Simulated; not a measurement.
Start from this file.

```yaml
crystal:
  lattice:
    - [4.24400, 0.00000, 0.00000]
    - [-2.12200, 3.67541, 0.00000]
    - [0.00000, 0.00000, 6.85900]
  atoms:
    - { symbol: Cd, position: [0.00000, 0.00000, 0.00000] }
    - { symbol: I, position: [0.66667, 0.33333, 0.24920] }
    - { symbol: I, position: [0.33333, 0.66667, 0.75080] }
```

Give a crystallographic description of this input.

It has the composition CdI2. It belongs to space group P-3m1 (No. 164) and has a primitive hexagonal lattice. Its structure type: cadmium iodide (CdI₂, 1T) type. With Z = 1, the cell contains 1 Cd, 2 I. The polyhedra are CdI6 octahedra; they share edges. Each Cd has six I in an octahedral arrangement at 2.99 Å. Each I atom has three Cd in a trigonal pyramidal arrangement at 2.99 Å around it. The contacts within bonding distance build CdI2 layers parallel to (001).

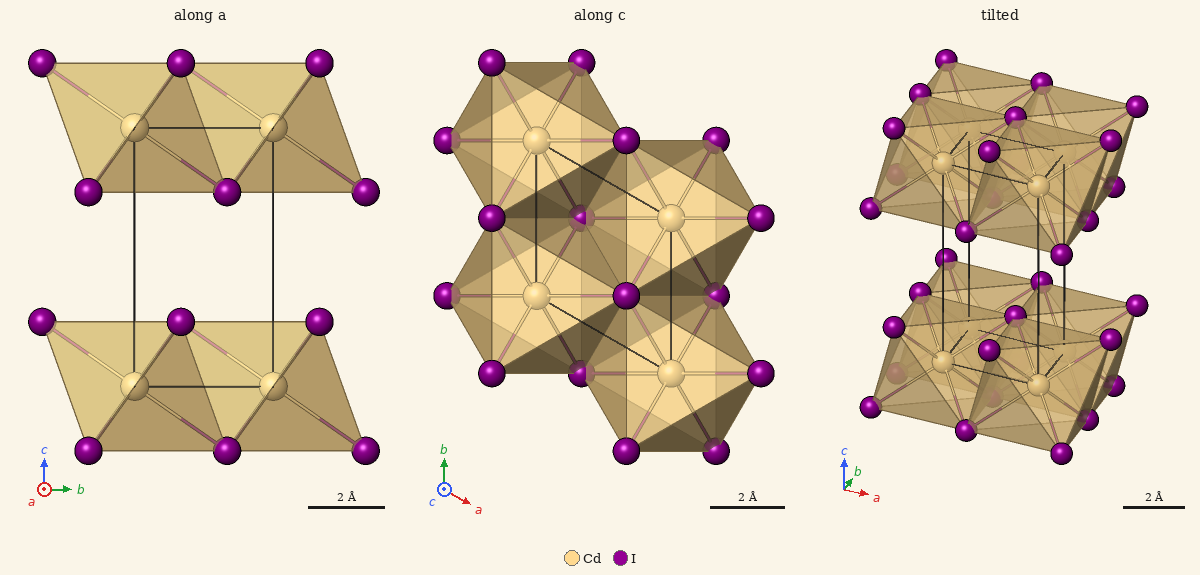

Crystal structure, polyhedral style, seen along the a axis, along the c axis and slightly off an axis. The conventional unit cell is drawn as a box. A few atoms beyond the faces are included.

The structure was taken from a structure as deposited in the Crystallography Open Database. Earlier steps of the study may have refined or changed the cell and positions. The program was used for an electronic-structure calculation on it.

Run time: the PBEsol single point behind this (18 atoms in its input) needed 3.1 s of wall time on 4 threads of Intel Xeon 6975P-C (Granite Rapids). Launch command: `dft run input.yaml --threads 4 --pin off --max-ram 5120MiB --backend cpu --events-out ev --progress --plain --runs-dir out`. The host was shared with other jobs. The program was a development build.
